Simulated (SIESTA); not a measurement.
# BaF₂: 7 runs along one coordinate

System: BaF₂ (Fm-3m, 3 atoms in the cell).
Method: Kohn-Sham DFT of a periodic cell, PBE, PseudoDojo 0.4 standard, converted to PSML, no spin polarisation (SIESTA 5.4.2).

The 7 runs differ only in the geometry, by an even scaling of the cell at fixed fractional positions. The structure derives from an entry of the Crystallography Open Database.

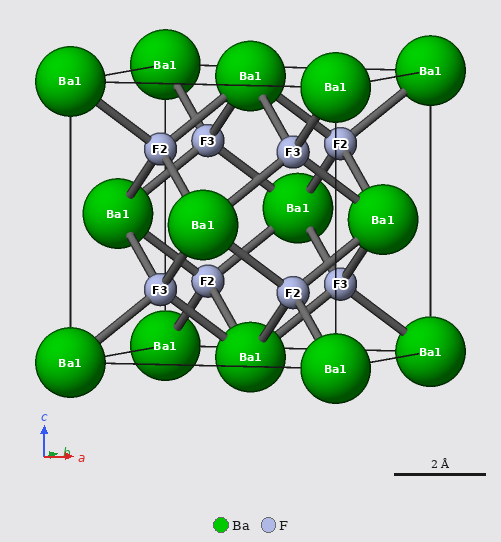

Figure 1. The structure of run 4 (ball-and-stick view of the cell 4 times as large as that of the calculation, set on its symmetry axes, seen at an oblique angle; atoms are numbered from 1 in the order of the input). An atom can appear more than once, as a periodic image.

## Input of run 4
```
SystemName                      Frankdicksonite
SystemLabel                     BaF2
NumberOfSpecies                 2
NumberOfAtoms                   3
%block ChemicalSpeciesLabel
  1  56 Ba
  2   9 F
%endblock ChemicalSpeciesLabel

LatticeConstant                 1.0 Ang
%block LatticeVectors
     0.0000000000     3.1000500000     3.1000500000
     3.1000500000     0.0000000000     3.1000500000
     3.1000500000     3.1000500000     0.0000000000
%endblock LatticeVectors
AtomicCoordinatesFormat         Ang
%block AtomicCoordinatesAndAtomicSpecies
     0.0000000000     0.0000000000     0.0000000000  1
     4.6500750000     4.6500750000     4.6500750000  2
     1.5500250000     1.5500250000     1.5500250000  2
%endblock AtomicCoordinatesAndAtomicSpecies

%block kgrid.MonkhorstPack
    8   0   0  0.0
    0   8   0  0.0
    0   0   8  0.0
%endblock kgrid.MonkhorstPack
XC.Functional                   GGA
XC.Authors                      PBE
PAO.BasisSize                   DZP
PAO.EnergyShift                 0.003 Ry
Mesh.Cutoff                     800 Ry
OccupationFunction              FD
ElectronicTemperature           0.05 eV
MaxSCFIterations                120
SCF.MustConverge                false
SCF.Mixer.Method                Pulay
SCF.Mixer.Weight                0.25
SCF.Mixer.History               8
SCF.DM.Tolerance                5.0e-05
SCF.H.Tolerance                 1.0e-03 eV
WriteForces                     true
Charge.Mulliken                 end
%block PAO.Basis
  Ba 5
  n=5 0 2
    4.395 0.000
  n=6 0 2
    9.500 0.000
  n=5 1 2
    5.243 0.000
  n=6 1 1
    9.500
  n=5 2 1
    7.000
%endblock PAO.Basis
```

Command:
```bash
siesta BaF2.fdf > BaF2.out 2>&1
```

Run 3 differs from it as follows:
```diff
-     0.0000000000     3.1000500000     3.1000500000
-     3.1000500000     0.0000000000     3.1000500000
-     3.1000500000     3.1000500000     0.0000000000
+     0.0000000000     3.0792436684     3.0792436684
+     3.0792436684     0.0000000000     3.0792436684
+     3.0792436684     3.0792436684     0.0000000000
-     4.6500750000     4.6500750000     4.6500750000  2
-     1.5500250000     1.5500250000     1.5500250000  2
+     4.6188655026     4.6188655026     4.6188655026  2
+     1.5396218342     1.5396218342     1.5396218342  2
```

## Results, with one run withheld

```csv
run,volume per atom (Å³),"free energy per atom, from the lowest run given (meV)",pressure (GPa),gap on the mesh (eV)
1,18.670,33.56,6.53,7.07
2,19.067,19.63,4.74,6.97
3,19.464,?,?,?
4,19.862,3.38,1.93,6.78
5,20.259,0.20,0.66,6.69
6,20.656,0.00,−0.46,6.60
7,21.053,2.35,−1.42,6.51
```

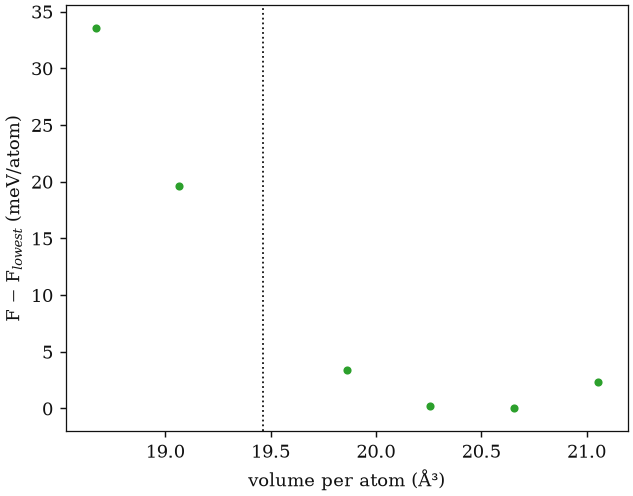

Figure 2. Free energy per atom of the runs given; the dotted line marks run 3.

Estimate the energy of run 3 from the others.

A cubic polynomial in V^(−2/3) (the Birch–Murnaghan form), fitted to the 6 runs given, misses them by at most 0.03 meV per atom. With x = V^(−2/3) − 0.13618 Å⁻², it reads F = 2.9327 + 2417.3 x + 4.623e+05 x² + 8.2941e+05 x³ (meV per atom). At run 3 it gives 9.71 meV per atom, and the run itself gives 9.78. The slope of the fit gives a pressure −dF/dV of 3.26 GPa there, and the run prints 3.26 GPa. The fit has its minimum at 20.490 Å³ per atom, where V d²F/dV² gives 56.5 GPa: the bulk modulus at this level, since symmetry fixes the shape and the positions. The gap on the mesh goes, without turning, from 7.07 eV in run 1 to 6.51 eV in run 7; run 3 has 6.88 eV. These are gaps of this functional on this mesh, which can miss the band edges; they aren't the measured gap.

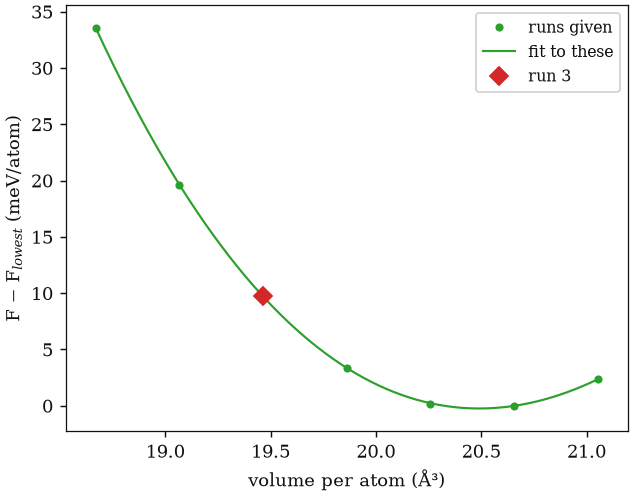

Figure 3. The fit and the withheld run.

## Some lines of the output (run 3)
```
[...]
outcell: Cell volume (Ang**3)        :     58.3932
stepf: Fermi-Dirac step function
siesta: Etot    =     -2110.785643
siesta: FreeEng =     -2110.785643
        iscf     Eharris(eV)        E_KS(eV)     FreeEng(eV)     dDmax    Ef(eV) dHmax(eV)
siesta: E_KS(eV) =            -2112.6105
siesta: E_KS - E_eggbox =     -2112.6105
siesta: Etot    =     -2112.610503
siesta: FreeEng =     -2112.610503
siesta:         Fermi =      -4.560303
siesta: Cell volume =         58.393185 Ang**3
    Orbital volume contribution        =           2.548368 eV
```

Notes: Points of doubt noted for this run: mulliken charges of long orbitals. With a small basis of atomic orbitals these values can differ much from converged plane-wave results.

Timing: 7 timed runs behind this (PBE single point; inputs of 3 atoms) took 38 to 51 s of wall time each (median 44 s), on one thread of Intel Xeon Platinum 8375C (Ice Lake). The hosts were shared with other jobs.
